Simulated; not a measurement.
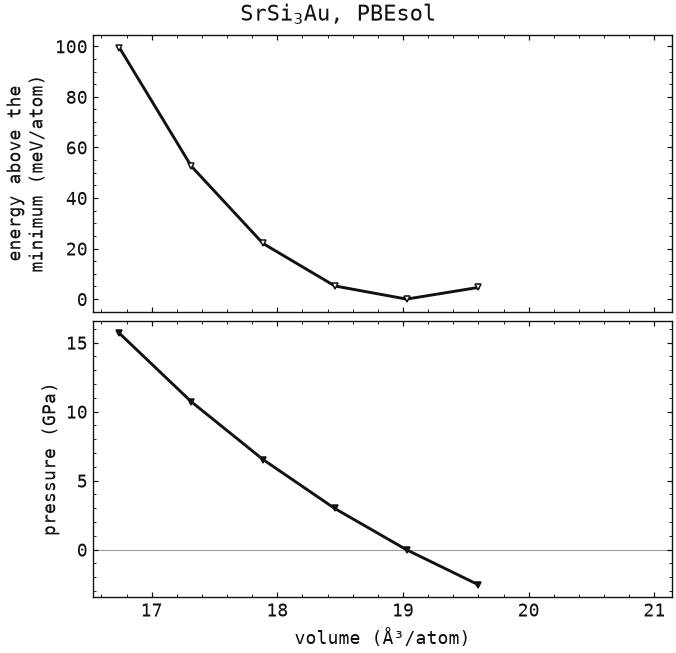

Plotted: energy above the minimum and pressure against volume for SrSi₃Au, space group I4mm (No. 107).

Cell as given: a = 5.808 Å, b = 5.808 Å, c = 5.808 Å, α = 135.43°, β = 135.43°, γ = 64.87°; 5 atoms.

How it was computed, with an electronic-structure code: third-order Birch-Murnaghan fit to density functional energies at scaled volumes of the given relaxed cell, shape and atoms relaxed at each volume; energies count from the fitted minimum; plane waves with PAW datasets, Γ-centred k mesh. Level: PBEsol, no spin polarisation.

wave cutoff 420 eV; k mesh 12×12×12; occupations Gaussian; smearing width 0.1 eV.

The points at volume 20.169 Å³/atom and 20.930 Å³/atom are left out of the plot. What values does the calculation give there?

```
volume (Å³/atom)  energy above the minimum (meV/atom)  pressure (GPa)
          20.169                                 17.5           -4.66
          20.930                                 45.2           -6.95
```

Timing: 8 of the runs behind this (inputs of 5 atoms) took 35 to 60 s of wall time each (median 42 s), on 2 threads of Intel Xeon 6975P-C (Granite Rapids). The hosts were shared with other jobs. The program was a development build.
